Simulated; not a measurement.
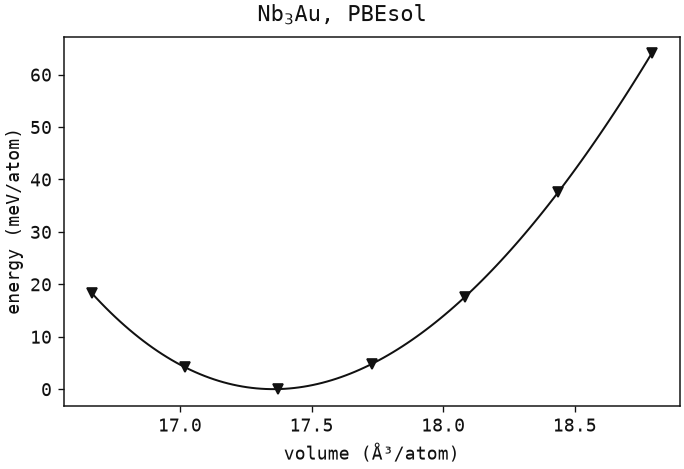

The picture above shows the energy against volume for Nb₃Au, space group Pm-3n (No. 223).

The given structure:
```
Au Nb
1.0
     5.21500    0.00000    0.00000
     0.00000    5.21500    0.00000
     0.00000    0.00000    5.21500
Au Nb
2 6
Direct
  0.50000 0.50000 0.50000
  0.00000 0.00000 0.00000
  0.00000 0.50000 0.25000
  0.00000 0.50000 0.75000
  0.50000 0.25000 0.00000
  0.75000 0.00000 0.50000
  0.50000 0.75000 0.00000
  0.25000 0.00000 0.50000
```

How it was computed, with an electronic-structure code: plane-wave DFT, no spin polarisation; energies at scaled volumes of the given cell, shape and fractions fixed, counted from the fit's minimum, third-order Birch-Murnaghan fit. Level: PBEsol.

```tsv
setting	value
k mesh	5×5×5
occupations	Fermi–Dirac
smearing width	0.05 eV
potentials	built-in PAW
wave cutoff	420 eV
density cutoff	1680 eV
```

This calculation gives: equilibrium volume 17.36 Å³/atom and bulk modulus 199 GPa.

Now the level changes from PBEsol to r2SCAN. The second calculation uses wave cutoff 500.0 eV. What happens?

The equilibrium volume rises from 17.36 to 17.79 Å³/atom (+2.5 %) and the bulk modulus falls from 199 to 191 GPa (−4.0 %).

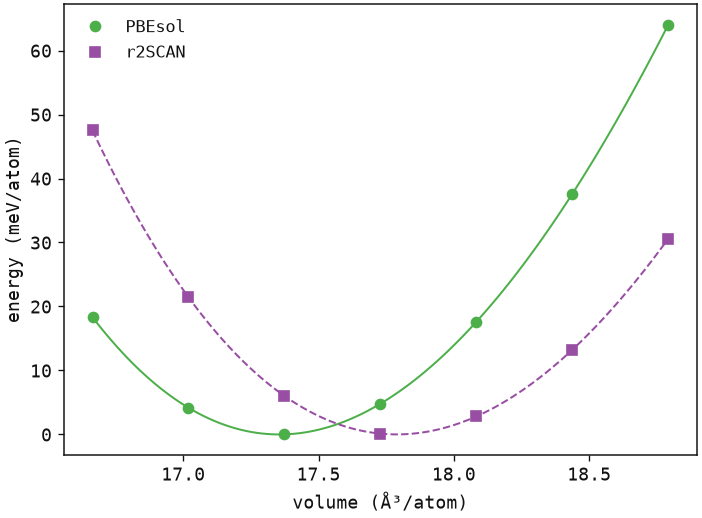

The two results together.

For both, limits of the calculation: spin-orbit coupling left out, heavy elements.

V0 and the bulk modulus come from third-order Birch–Murnaghan fits.

Wall-clock times with 8 atoms in the input: PBEsol single point (7 runs), 1.9 to 3.4 s each; r2SCAN single point (7 runs), 4.3 to 6.2 s each; PBEsol equation of state, 18 s; r2SCAN equation of state, 35 s. They ran on 4 threads of Arm Neoverse V1. Each time covers all that its run computed. The hosts were shared with other jobs. The program was a development build.
